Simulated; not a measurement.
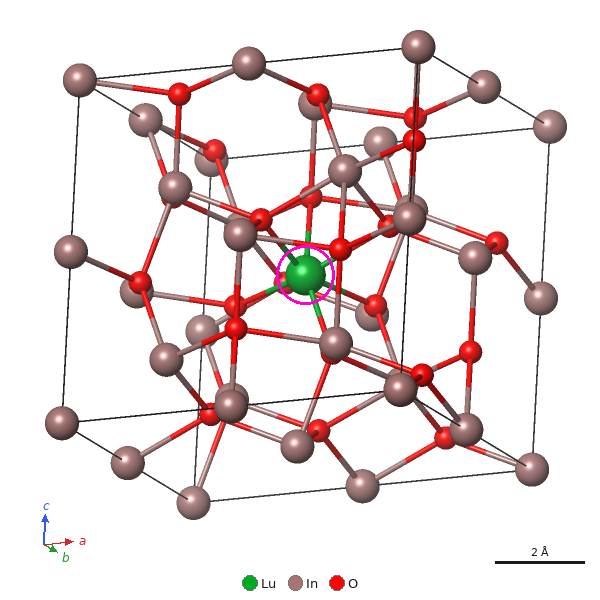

A ball-and-stick rendering, viewed from a general direction. Thin lines show the supercell, with boundary atoms drawn in all their periodic places. The host is In₂O₃, in a cell of 40 sites, and the cell is neutral. A ring marks the defect's site.

**What defect is present?**

Lutetium on an indium site (a substitutional impurity). It is bonded to six O in a distorted octahedral arrangement at about 2.2 to 2.3 Å.

The atoms were relaxed in the host's cell with the program, DFT PBE, scalar-relativistic, plane waves, PAW.

Timing: the PBE relaxation behind this (40 atoms in its input) took 44 s on 8 threads of Arm Neoverse V1, with a peak memory of 1.5 GiB. The machine was shared, and the program was a development build.
